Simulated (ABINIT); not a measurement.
# Run report: TaW, geometry relaxation (part 3 of 3)

Continued. System: TaW (Cmmm, 2 atoms in the cell). Method: Kohn-Sham DFT of a periodic cell, PBEsol, PseudoDojo NC SR PBEsol v0.4.1 standard, no spin polarisation (ABINIT 10.8.3); cutoff 1006.82 eV, 7×7×4 k-mesh, fermi-dirac of 0.05 eV. The structure derives from a Materials Project entry.

Geometry of the input (Å; fractional positions):
```
1.6141  -2.3070  0.0000
1.6141  2.3070  0.0000
0.0000  0.0000  4.5214
W  0.5000  0.5000  0.5000
Ta 0.0000  0.0000  0.0000
```

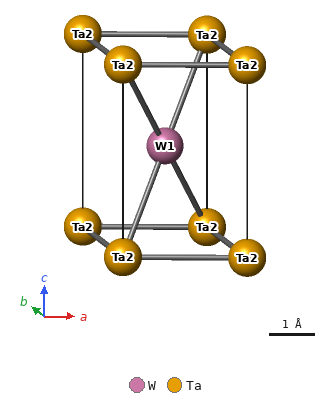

The input geometry (ball-and-stick view of the cell of the calculation, seen slightly off an axis; atoms are numbered from 1 in the order of the input). An atom can appear more than once, as a periodic image.

Summary:

- outcome: converged
- space group (tolerance 0.01 Å): Cmmm (65)
- electrons treated: 27
- free energy: −3834.6149 eV
- Fermi energy: 16.420 eV
- gap on the k-point mesh: none (metallic)
- pressure: 0.04 GPa
- final volume: 32.99 Å³
- largest force (length of the vector) at the end: under 0.001 eV/Å
- final cell: a = 2.792 Å, b = 2.792 Å, c = 4.513 Å, α = 90.00°, β = 90.00°, γ = 110.35°
- wall time: 5.4 min
- peak memory: 0.11 GiB

Remarks:

Spin–orbit coupling is left out, which matters for Ta and W.

Hardware used: one thread of Arm Neoverse V2. The host was shared with other jobs.
